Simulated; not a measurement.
## Run report: Mo3HS6, geometry relaxation (part 1 of 2)

The run: geometry relaxation of Mo3HS6 (slab, 10 atoms in the cell). Method and program: DFT PBEsol, scalar-relativistic, plane waves, PAW, no spin polarisation.

The structure derives from an entry of the Crystallography Open Database. The input holds or restrains some coordinates. It belongs to a series of runs on one base structure; here: H over the place (0/6, 0/6) of the surface cell, its height relaxed.

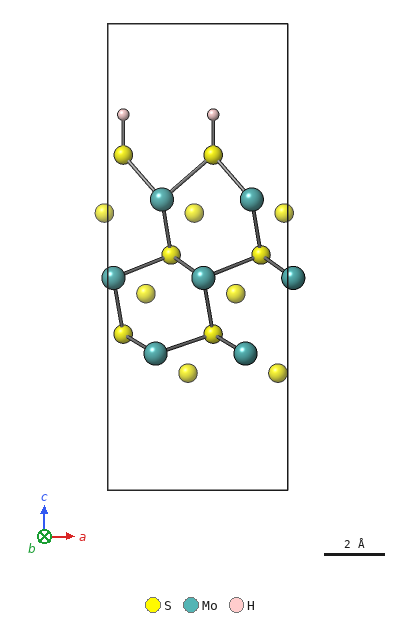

Figure 1. The structure as given in the input (ball-and-stick view of the 2 × 1 repeat of the cell, with the vacuum cut short, along the b axis). An atom can appear more than once, as a periodic image.

Input:
```yaml
crystal:
  lattice:
    - [3.1204068985, 0.0, 0.0]
    - [-1.5602034492, 6.1523257957, 0.0]
    - [0.0, 0.0, 25.6597815141]
  atoms:
    - { symbol: S, position: [0.8927216587, 0.7854433174, 0.3312576919] }
    - { symbol: Mo, position: [0.532155393, 0.0643107859, 0.3568487551] }
    - { symbol: S, position: [0.1715891272, 0.3431782543, 0.3824398182] }
    - { symbol: S, position: [0.4248770516, 0.8497541032, 0.4354374436] }
    - { symbol: Mo, position: [0.0634283179, 0.1268429315, 0.4560351157] }
    - { symbol: S, position: [0.7047428115, 0.4094654124, 0.4861970894] }
    - { symbol: S, position: [0.9628665561, 0.9257405526, 0.5411345583] }
    - { symbol: Mo, position: [0.6028601598, 0.205722103, 0.5588565878] }
    - { symbol: S, position: [0.1730160878, 0.3460381128, 0.6172031673] }
    - { symbol: H, position: [0.1730160878, 0.3460381128, 0.670204398] }
basis:
  ecutwfc: 420
kpoints:
  mp_grid: { grid: [10, 5, 1] }
hamiltonian:
  xc: pbesol
scf:
  occupations: { method: gaussian, width: 0.1 }
output:
  forces: true
  eigenvalues: true
  write_density: true
  write_potential: true
  elf: true
  volumetric_format: npy
relax:
  adjacent_minimum: "off"
  f_tol: 0.02
  max_steps: 25
  constraints: [{ sites: [0, 1, 2, 3, 4, 5, 6, 7, 8] }, { site: 9, fix: xy }]
efield:
  axis: 3
  dipole_correction: true
  ramp_width: 0.04
```

Machine: 4 threads of Intel Xeon @ 2.50GHz (Skylake/Cascade Lake), 32 GiB of memory available, shared host.

Command:
```bash
dft run input.yaml --threads 4 --pin off --max-ram 10240MiB --backend cpu --events-out ev --progress --plain --runs-dir out
```

What the program printed:
```
Warning: the atoms were moved onto the symmetric positions of the space group found under crystal.symmetry.tolerance 1.0e-5 (fractional; no operation is sought that the atoms, as they stand in a round, miss by more than twice it, and no atom is moved by as much as it), and the run uses the moved positions. Before a round's move an operation carried an atom to 5.91e-5 Å from where it should land, the largest such distance. Atom 5 (counting from 0) moved farthest, by 2.95e-5 Å; the longest move in fractions of the cell, of whichever atom, is 0.94 of the tolerance, in 1 round. To run the atoms as typed, lower crystal.symmetry.tolerance until the operations that they miss are no longer found, or set crystal.symmetry.detect: false (a key that needs symmetry detection or time reversal refuses this as the deck is read). The positions used, in the order of the run's atom list: position: [0.8927222995449999, 0.7854433174, 0.3312576919]; position: [0.532156033795, 0.0643107859, 0.3568487551]; position: [0.171589767995, 0.3431782543, 0.3824398182]; position: [0.424877692445, 0.8497541032, 0.4354374436]; position: [0.06342210659500001, 0.1268429315, 0.4560351157]; position: [0.704733347045, 0.4094654124, 0.4861970894]; position: [0.962870917145, 0.9257405526, 0.5411345583]; position: [0.602861692345, 0.205722103, 0.5588565878]; position: [0.17301969724500002, 0.3460381128, 0.6172031673]; position: [0.17301969724500002, 0.3460381128, 0.670204398]; The lattice was moved too: crystal.lattice keeps the space group found at crystal.symmetry.tolerance 1.0e-5 only nearly: the operation that it misses by the most changes a squared length by the fraction 1.63e-11. The run uses the lattice that is a stretch of the typed one, with no rotation, onto the one that keeps every operation to a double's rounding (on a very oblique basis the stretch itself rounds by more); the deck's lattice vector that moved farthest moved by 2.58e-11 Å. To run the lattice as typed, set crystal.symmetry.detect: false, as for the atoms. crystal.lattice made exact, in Å and degrees: [[3.1204068985, -1.267976460616155e-11, 0.0], [-1.560203449225, 6.15232579570634, 0.0], [0.0, 0.0, 25.6597815141]]. Pasted over the deck's crystal.lattice, beside positions in fractional coordinates, it runs the same cell (given as lengths and angles, that cell in the form's own orientation, a rigid turn of the misfit's size from the one run here, for which a checkpoint.post_process_only pass over this run's state can be refused: where this run relaxes nothing, give such a pass this deck's own crystal.lattice, as typed; behind a relaxation, as crystal.lattice, the state's own cell, identity.cell in its checkpoint.json), and a matrix so pasted ends this notice, except on a very skew basis of the lattice, where the rounding of the pasted numbers themselves can read as a misfit: the cell is then moved again, and that move is told again. The lattice as run is in this notice's lattice.as_run_ang field (Run.prep()["deck_notices"] in Python, the deck_notice line of an events file, deck_notices of dft run --dry-run=json, or deck_notices in record.json in the deck's checkpoint.write directory).
Warning: crystal.symmetry: narrowed to the stabiliser of the k-point mesh — unitary ops 2 → 1; excluded 1 operation that carries a point of the 10×5×1 mesh (shift [0, 0, 0]) off the mesh (the run samples exactly the mesh kpoints.mp_grid names, as under crystal.symmetry.detect: false, and its converged state has the mesh's symmetry, not the crystal's; ε∞, the Born charges and the force constants of a linear response (`dielectric:` by the response, `phonons.method: dfpt`) are averaged over those of the crystal's operations that the state keeps within a tolerance, where `mesh_tensors`, `unaveraged_element` or `gamma_mean_max_change_ev_ang2` stands beside them; a row that `dielectric.field_direction` solves alone is averaged likewise, with nothing beside; a Γ-centred mesh of equal divisions is mapped onto itself by every operation and keeps the whole group, as does a half-shifted one under kpoints.further_shifts: images)
Engine: dft, x86_64-unknown-linux-gnu
Pseudopotentials: kind: paw
Pseudopotential: S, paw, valence charge 6, recommended cutoff 420 eV (normal), S.paw
Pseudopotential: Mo, paw, valence charge 14, recommended cutoff 420 eV (normal), Mo.paw
Pseudopotential: H, paw, valence charge 1, recommended cutoff 420 eV (normal), H.paw
Functional definition: PBEsol
  exchange = pbesol_x
  correlation = pbesol_c
Crystal: 10 atoms, lattice volume = 492.610 Å³
Basis set: ecut = 420 eV, 9633 PW (Γ), exchange–correlation on 48×90×360 points (8 copies of the dense FFT grid, shifted against one another)
Bands: 50, of which v1, the nominal top of the filled ones, is band 40 counted from 1 (39 counted from 0)
Symmetry: 1 space group operations
k-points: 26 of 50 (time reversal used)
Non-local potential: S, projectors of the file, l = 0: 2, l = 1: 2, l = 2: 2
Non-local potential: Mo, projectors of the file, l = 0: 3, l = 1: 2, l = 2: 2, l = 3: 1
Non-local potential: H, projectors of the file, l = 0: 2, l = 1: 1
PAW form: soft (Blöchl's): semilocal exchange-correlation on the pseudo side does not see the compensation charge
PAW frozen core: S, regenerated for the run's functional, and the local potential with it (the file was generated under x = pbe(κ = 0.804, μ = 0.2195149727645171), c = pbe(β = 0.06672455060314922))
PAW frozen core: Mo, regenerated for the run's functional, and the local potential with it (the file was generated under x = pbe(κ = 0.804, μ = 0.2195149727645171), c = pbe(β = 0.06672455060314922))
PAW one-centre angular grid: S, 110 points (default); XC on 64 Gauss nodes
PAW one-centre angular grid: Mo, 590 points (default); XC on 64 Gauss nodes
PAW one-centre angular grid: H, 110 points (default); XC on 64 Gauss nodes
Initial density: superposition of atomic densities (neutral atoms: chi_scale 0, normalization atom), corrected by the library's trained network
Initial wavefunctions: pseudopotential atomic-orbital guess
Functional: x = pbesol(κ = 0.804, μ = 0.12345679012345678), c = pbesol(β = 0.046)
SCF iter   1: F=—  HF=-20021.216160 eV  |F-HF|=—  |Δ(HF+E_count)|=         —  Δρ=7.16e-3  dr2=4.22e-1  ethr=1.77e-3  p=0.125 e·Å  D=4.59e-2 V/Å  ΔV_dip=-1.18 eV  dr2_dipole=8.08e-5  V_vac-E_F(+/−)=3.31/4.49 eV  ⟨swp⟩=8.5  Hψ=6262  notcnv=0
efield: sawtooth ramp at fractional position 0.9807 (placed from the atoms, in the widest stretch of the axis that holds none; the zero of the levels goes with the place), width 0.0400; the density the first Hamiltonian is built on has a dipole p = 0.125 e·Å; the dipole correction subtracts the counter field D = 4.59e-2 V/Å, which shifts the + side's vacuum level by -1.18 eV against the − side's; the planar-averaged density in the ramp window peaks in size at 9.1e-6 e/Å³
preconditioner: auto → LDOS  [metal: Δε(μ)=0.052 eV  Ē_g=7.538 eV  σ=0.100 eV  W_gap=0.29  n_scr=46 (ndim 8)  ℏωp=12.4 eV  f_vac=0.609  D(μ)=4.25/eV (n_scr^D=20)  β→1.0]
SCF iter   2: F=—  HF=-20021.202705 eV  |F-HF|=—  |Δ(HF+E_count)|=   1.35e-2  Δρ=5.17e-3  dr2=2.42e-1  ethr=5.35e-4  p=0.266 e·Å  D=9.77e-2 V/Å  ΔV_dip=-2.51 eV  dr2_dipole=3.39e-4  V_vac-E_F(+/−)=2.53/5.03 eV  ⟨swp⟩=2.7  Hψ=2317  notcnv=0  defer=49
SCF iter   3: F=—  HF=-20021.163680 eV  |F-HF|=—  |Δ(HF+E_count)|=   3.90e-2  Δρ=1.35e-3  dr2=3.03e-2  ethr=3.06e-4  p=0.229 e·Å  D=8.41e-2 V/Å  ΔV_dip=-2.16 eV  dr2_dipole=2.63e-3  V_vac-E_F(+/−)=2.70/4.86 eV  ⟨swp⟩=2.0  Hψ=2034  notcnv=0  defer=49
SCF iter   4: F=—  HF=-20021.161691 eV  |F-HF|=—  |Δ(HF+E_count)|=   1.99e-3  Δρ=4.06e-4  dr2=2.70e-3  ethr=3.84e-5  p=0.236 e·Å  D=8.66e-2 V/Å  ΔV_dip=-2.22 eV  dr2_dipole=2.17e-4  V_vac-E_F(+/−)=2.66/4.88 eV  ⟨swp⟩=2.5  Hψ=1703  notcnv=0  defer=49
SCF iter   5: F=—  HF=-20021.161411 eV  |F-HF|=—  |Δ(HF+E_count)|=   2.80e-4  Δρ=1.38e-4  dr2=3.73e-4  ethr=3.41e-6  p=0.239 e·Å  D=8.78e-2 V/Å  ΔV_dip=-2.25 eV  dr2_dipole=7.08e-5  V_vac-E_F(+/−)=2.64/4.89 eV  ⟨swp⟩=1.5  Hψ=1582  notcnv=0  defer=49
iter 6 did not close the SCF: its close was put off until two iterations running show no level that it waits for move by more than its bar (scf_convergence_deferred on its scf_iter line)
SCF iter   6: F=-20021.161435 eV  HF=-20021.161432 eV  |F-HF|=3.39e-6  |Δ(HF+E_count)|=   2.06e-5  Δρ=2.94e-5  dr2=4.76e-6  ethr=1.27e-8  p=0.239 e·Å  D=8.78e-2 V/Å  ΔV_dip=-2.25 eV  dr2_dipole=6.22e-7  V_vac-E_F(+/−)=2.64/4.89 eV  ⟨swp⟩=20.5  Hψ=13958  notcnv=0
iter 7 did not close the SCF: its close was put off until two iterations running show no level that it waits for move by more than its bar (scf_convergence_deferred on its scf_iter line)
SCF iter   7: F=-20021.161437 eV  HF=-20021.161437 eV  |F-HF|=9.67e-9  |Δ(HF+E_count)|=   5.43e-6  Δρ=9.48e-6  dr2=1.21e-6  ethr=6.02e-9  p=0.239 e·Å  D=8.77e-2 V/Å  ΔV_dip=-2.25 eV  dr2_dipole=2.57e-7  V_vac-E_F(+/−)=2.64/4.89 eV  ⟨swp⟩=12.3  Hψ=11291  notcnv=0
SCF iter   8: F=-20021.161438 eV  HF=-20021.161438 eV  |F-HF|=8.02e-8  |Δ(HF+E_count)|=   1.06e-6  Δρ=3.06e-6  dr2=7.84e-8  ethr=1.54e-9  p=0.239 e·Å  D=8.77e-2 V/Å  ΔV_dip=-2.25 eV  dr2_dipole=2.06e-10  V_vac-E_F(+/−)=2.64/4.89 eV  ⟨swp⟩=11.3  Hψ=10397  notcnv=0
SCF 1 converged in 8 iterations: F = -20021.161438 eV  dr2 = 7.84e-8
  greatest PAW one-centre occupation: 0.999 electrons in one spin orbital (limit 2), on the Mo atom at site 7 (counted from 0), in its partial waves of l = 0
relax step   1: F+E_penalty+E_count = -20021.16143848 eV  Δ(F+E_penalty+E_count) = +0.000e0 eV  max|allowed force component| = 1.897e-1 eV/Å  Δτ_max = 0.0000 Å  (8 SCF iters, dr2 threshold 1.00e-5 eV, accepted)
Initial density: handed on by an earlier stage of this run
Initial wavefunctions: those handed on with the density
iter 1 solved again at ethr=8.30e-8 eV; its pass at ethr=3.10e-3 eV (dr2=6.56e-5 eV) is discarded
SCF iter   1: F=—  HF=-20021.162201 eV  |F-HF|=—  |Δ(HF+E_count)|=         —  Δρ=1.44e-4  dr2=6.64e-5  ethr=8.30e-8  p=0.239 e·Å  D=8.77e-2 V/Å  ΔV_dip=-2.25 eV  dr2_dipole=3.75e-7  V_vac-E_F(+/−)=2.64/4.89 eV  ⟨swp⟩=3.0  Hψ=3881  notcnv=0  defer=1
efield: sawtooth ramp at fractional position 0.9807 (handed on by an earlier solve), width 0.0400; the density the first Hamiltonian is built on has a dipole p = 0.239 e·Å; the dipole correction subtracts the counter field D = 8.77e-2 V/Å, which shifts the + side's vacuum level by -2.25 eV against the − side's; the planar-averaged density in the ramp window peaks in size at 1.2e-6 e/Å³
preconditioner: auto → LDOS  [metal: Δε(μ)=0.073 eV  Ē_g=7.540 eV  σ=0.100 eV  W_gap=0.39  n_scr=46 (ndim 8)  ℏωp=12.4 eV  f_vac=0.609  D(μ)=5.13/eV (n_scr^D=24)  β→1.0]
SCF iter   2: F=—  HF=-20021.162095 eV  |F-HF|=—  |Δ(HF+E_count)|=   1.06e-4  Δρ=5.93e-5  dr2=3.26e-5  ethr=8.30e-8  p=0.238 e·Å  D=8.74e-2 V/Å  ΔV_dip=-2.24 eV  dr2_dipole=1.06e-6  V_vac-E_F(+/−)=2.65/4.89 eV  ⟨swp⟩=2.4  Hψ=1973  notcnv=0  defer=1
SCF iter   3: F=-20021.162088 eV  HF=-20021.162088 eV  |F-HF|=4.12e-7  |Δ(HF+E_count)|=   7.01e-6  Δρ=1.34e-5  dr2=1.13e-6  ethr=2.85e-9  p=0.238 e·Å  D=8.74e-2 V/Å  ΔV_dip=-2.24 eV  dr2_dipole=4.31e-9  V_vac-E_F(+/−)=2.65/4.89 eV  ⟨swp⟩=16.2  Hψ=12811  notcnv=0
SCF 2 converged in 3 iterations: F = -20021.162088 eV  dr2 = 1.13e-6
relax step   2: F+E_penalty+E_count = -20021.16208776 eV  Δ(F+E_penalty+E_count) = -6.493e-4 eV  max|allowed force component| = 8.836e-2 eV/Å  Δτ_max = 0.0047 Å  (3 SCF iters, dr2 threshold 2.25e-6 eV, accepted)
SCF iter   1: F=—  HF=-20021.162402 eV  |F-HF|=—  |Δ(HF+E_count)|=         —  Δρ=1.33e-4  dr2=5.98e-5  ethr=6.51e-7  p=0.238 e·Å  D=8.74e-2 V/Å  ΔV_dip=-2.24 eV  dr2_dipole=3.35e-7  V_vac-E_F(+/−)=2.65/4.89 eV  ⟨swp⟩=3.0  Hψ=2538  notcnv=0
efield: sawtooth ramp at fractional position 0.9807 (handed on by an earlier solve), width 0.0400; the density the first Hamiltonian is built on has a dipole p = 0.238 e·Å; the dipole correction subtracts the counter field D = 8.74e-2 V/Å, which shifts the + side's vacuum level by -2.24 eV against the − side's; the planar-averaged density in the ramp window peaks in size at 1.2e-6 e/Å³
preconditioner: auto → LDOS  [metal: Δε(μ)=0.073 eV  Ē_g=7.538 eV  σ=0.100 eV  W_gap=0.39  n_scr=46 (ndim 8)  ℏωp=12.4 eV  f_vac=0.609  D(μ)=5.13/eV (n_scr^D=24)  β→1.0]
SCF iter   2: F=—  HF=-20021.162278 eV  |F-HF|=—  |Δ(HF+E_count)|=   1.24e-4  Δρ=6.15e-5  dr2=3.68e-5  ethr=7.56e-8  p=0.237 e·Å  D=8.72e-2 V/Å  ΔV_dip=-2.24 eV  dr2_dipole=7.73e-7  V_vac-E_F(+/−)=2.65/4.89 eV  ⟨swp⟩=3.0  Hψ=2301  notcnv=0
SCF iter   3: F=—  HF=-20021.162270 eV  |F-HF|=—  |Δ(HF+E_count)|=   7.77e-6  Δρ=1.27e-5  dr2=1.04e-6  ethr=4.66e-8  p=0.237 e·Å  D=8.72e-2 V/Å  ΔV_dip=-2.24 eV  dr2_dipole=2.91e-11  V_vac-E_F(+/−)=2.65/4.89 eV  ⟨swp⟩=2.0  Hψ=1930  notcnv=0
SCF iter   4: F=-20021.162270 eV  HF=-20021.162270 eV  |F-HF|=2.32e-8  |Δ(HF+E_count)|=   1.15e-7  Δρ=3.93e-6  dr2=1.70e-7  ethr=6.18e-10  p=0.237 e·Å  D=8.72e-2 V/Å  ΔV_dip=-2.24 eV  dr2_dipole=6.89e-9  V_vac-E_F(+/−)=2.65/4.89 eV  ⟨swp⟩=16.4  Hψ=11587  notcnv=0
SCF 3 converged in 4 iterations: F = -20021.162270 eV  dr2 = 1.70e-7
relax step   3: F+E_penalty+E_count = -20021.16227036 eV  Δ(F+E_penalty+E_count) = -1.826e-4 eV  max|allowed force component| = 6.659e-4 eV/Å  Δτ_max = 0.0041 Å  (4 SCF iters, dr2 threshold 4.88e-7 eV, accepted)
iter 1 solved again at ethr=2.21e-10 eV; its pass at ethr=3.10e-3 eV (dr2=1.75e-7 eV) is discarded
SCF iter   1: F=—  HF=-20021.162364 eV  |F-HF|=—  |Δ(HF+E_count)|=         —  Δρ=3.94e-6  dr2=1.74e-7  ethr=2.21e-10  p=0.237 e·Å  D=8.72e-2 V/Å  ΔV_dip=-2.24 eV  dr2_dipole=7.57e-9  V_vac-E_F(+/−)=2.65/4.89 eV  ⟨swp⟩=1.0  Hψ=3224  notcnv=0
efield: sawtooth ramp at fractional position 0.9807 (handed on by an earlier solve), width 0.0400; the density the first Hamiltonian is built on has a dipole p = 0.237 e·Å; the dipole correction subtracts the counter field D = 8.72e-2 V/Å, which shifts the + side's vacuum level by -2.24 eV against the − side's; the planar-averaged density in the ramp window peaks in size at 1.2e-6 e/Å³
preconditioner: auto → LDOS  [metal: Δε(μ)=0.073 eV  Ē_g=7.538 eV  σ=0.100 eV  W_gap=0.39  n_scr=46 (ndim 8)  ℏωp=12.4 eV  f_vac=0.609  D(μ)=5.14/eV (n_scr^D=24)  β→1.0]
SCF iter   2: F=—  HF=-20021.162270 eV  |F-HF|=—  |Δ(HF+E_count)|=   9.38e-5  Δρ=4.08e-6  dr2=1.92e-7  ethr=2.21e-10  p=0.237 e·Å  D=8.72e-2 V/Å  ΔV_dip=-2.24 eV  dr2_dipole=5.54e-9  V_vac-E_F(+/−)=2.65/4.89 eV  ⟨swp⟩=2.0  Hψ=2205  notcnv=0
SCF iter   3: F=-20021.162270 eV  HF=-20021.162270 eV  |F-HF|=9.75e-10  |Δ(HF+E_count)|=   2.04e-9  Δρ=9.51e-7  dr2=1.08e-8  ethr=1.27e-10  p=0.237 e·Å  D=8.72e-2 V/Å  ΔV_dip=-2.24 eV  dr2_dipole=2.81e-10  V_vac-E_F(+/−)=2.65/4.89 eV  ⟨swp⟩=9.8  Hψ=10116  notcnv=0
SCF 4 converged in 3 iterations: F = -20021.162270 eV  dr2 = 1.08e-8
relax step   4: F+E_penalty+E_count = -20021.16227048 eV  Δ(F+E_penalty+E_count) = -1.212e-7 eV  max|allowed force component| = 6.510e-4 eV/Å  Δτ_max = 0.0000 Å  (3 SCF iters, accepted)
```

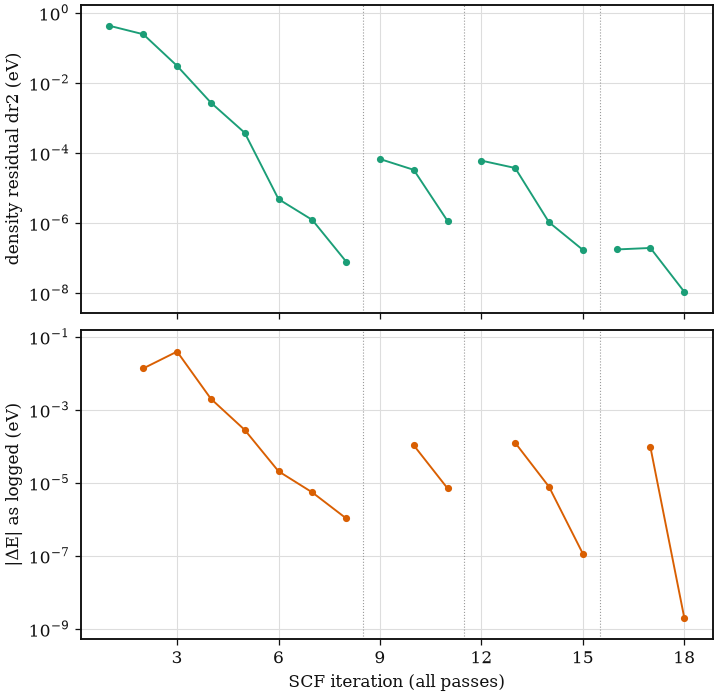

Figure 2. Convergence of the self-consistent field: density residual dr2 and size of the energy change against the SCF iteration. The dotted lines part the SCF passes of the relaxation: geometry steps, rejected trials and re-solves on a re-selected basis. The passes take 8, 3, 4 and 3 iterations.

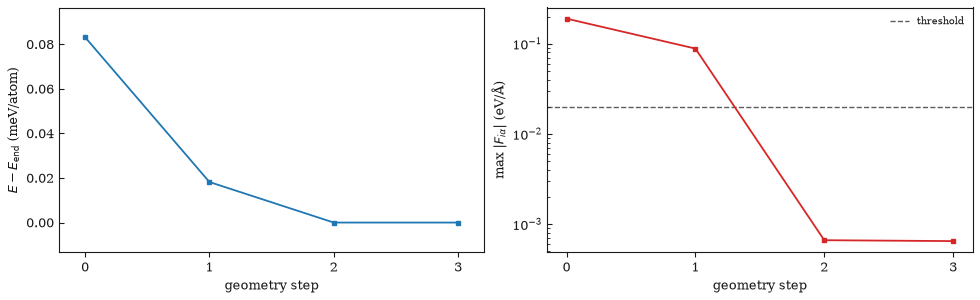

Figure 3. Progress of the restrained relaxation, step by step (the first geometry is step 0 here and step 1 in the log). Over 3 geometry steps the energy falls by 0.1 meV per atom. The largest force component left free by the constraints goes from 0.19 to 0.00065 eV/Å. H10 moves most: 0.009 Å. S and Mo stay in place. The cell doesn't change. Among the contacts that change: S9–H10 1.360 → 1.369 Å. (Atoms are counted from 1 in the order of the input.)

Timing: the PBEsol relaxation behind this (10 atoms in its input) took 62 s on 4 threads of Intel Xeon Platinum 8259CL (Skylake/Cascade Lake). The machine was shared, so the time is rough. The program was a development build.
